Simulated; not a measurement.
MoS2

```xyz
3
Lattice="3.1779 0.0000 0.0000 -1.5890 2.7522 0.0000 0.0000 0.0000 5.8504" Properties=species:S:1:pos:R:3 pbc="T T T"
Mo    0.0000    0.0000    2.9252
S     1.5890    0.9174    4.4980
S     0.0000    1.8348    1.3524
```

Space group P-3m1; a cell that goes back to a database of computed crystals (as listed there, or changed since), not necessarily the ambient phase.

The calculation used Kohn-Sham DFT of a periodic cell, PBE with D4, built-in PAW.

> What can the converged valence pseudo-density and electron localisation function tell about the bonding?

Mo–S (2.42 Å): ρ is about 0.56 e/Å³ halfway; the ELF peaks at about 0.85 in the valence shell of S, 0.8 Å from its nucleus, and is about 0.40 at the midpoint.

> Does the calculation give a band gap?

It has no gap at the Fermi level in this calculation; for some compounds with open d or f shells that is a failure of the functional, or of the magnetic order tried, and not a property.

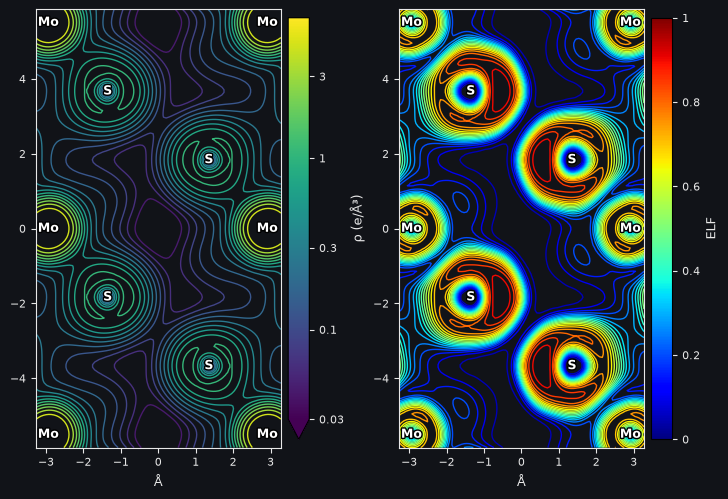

Computed valence pseudo-density and electron localisation function on the (110) plane of the conventional cell, in this order. 

Cost: the PBE+D4 cell relaxation behind this (3 atoms in its input) took 12 s of wall time on 2 threads of Arm Neoverse V1, with a peak memory of 0.36 GiB. The command was `dft run input.yaml --threads 2 --pin off --max-ram 5632MiB --backend cpu --events-out ev --progress --plain --runs-dir out`. The host was shared, and the program was a development build.
